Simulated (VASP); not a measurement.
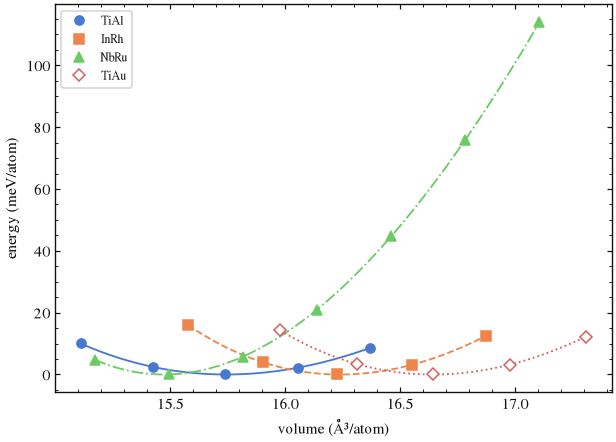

The figure shows the energy against volume, with one curve for each compound, for InRh, NbRu, TiAl and TiAu (all in space group Pm-3m (No. 221)).

How it was computed, with VASP 6.6.1: plane-wave DFT, no spin polarisation; energies at scaled volumes of the given cell, shape and fractions fixed, counted from the fit's minimum, third-order Birch-Murnaghan fit. Level: PBEsol.

| setting | value |
| --- | --- |
| k mesh | 8×8×8 |
| occupations | Fermi–Dirac |
| smearing width | 0.05 eV |
| potentials | VASP PAW PBE potentials, recommended |
| wave cutoff | 520 eV |

Q: Order the curves by fitted equilibrium volume, smallest first.

A: NbRu 15.473, TiAl 15.744, InRh 16.240, TiAu 16.644 Å³/atom.

Q: Order the curves by fitted bulk modulus, smallest first.

A: TiAl 117.9, TiAu 158.8, InRh 174.3, NbRu 252.9 GPa.

Keep in mind: spin-orbit coupling left out, heavy elements (TiAu).

Run times: 25 timed runs behind this (inputs of 2 atoms) took 5.2 s to 1.9 min of wall time each (median 16 s), on one MPI rank of Intel Xeon Platinum 8259CL (Skylake/Cascade Lake) or Intel Xeon Platinum 8488C (Sapphire Rapids). The hosts were shared with other jobs.
